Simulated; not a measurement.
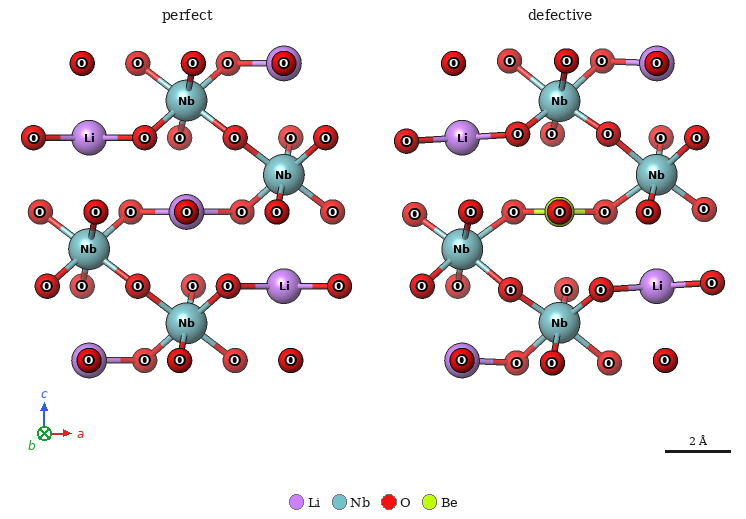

Left: perfect LiNbO3. Right: the same region with one point defect, after relaxing the atoms in a supercell of 40 sites. A ball-and-stick model of the atoms within 6.0 Å of one point, in a slice 5.0 Å thick across the line of sight, seen along the b axis.

Theory: DFT PBE, scalar-relativistic, plane waves, PAW. Settings: plane-wave cutoff 420 eV; k-point mesh 2 × 2 × 2; occupations gaussian; smearing width 0.01 eV; mesh shifted by (0.5, 0.5, 0.5); collinear spin. The cell is small and the k-mesh coarse, so the numbers are rough. The axes drawn are those of the host's conventional cell.

> What kind of defect was made?

A lithium atom is replaced by beryllium.

The charge state of the cell is 0.

> How does the lattice respond?

In the host the Li atom has 3 O at 1.99 Å; the Be atom ends with 3 O at 1.63 Å. Of the host's atoms, an oxygen atom moves furthest from its site, by 0.36 Å. Relaxing the atoms from the host's sites lowers the energy by 2.04 eV. At a tolerance of 0.02 Å the relaxed supercell has space group R32.

Wall time of the runs with 40 atoms in the input, where recorded: PBE single point, 6.5 s; PBE relaxation, 7.4 min. They ran on 4 threads of Arm Neoverse V1. Each time covers all that its run computed. The machines were shared, so the times are rough. The program was a development build.
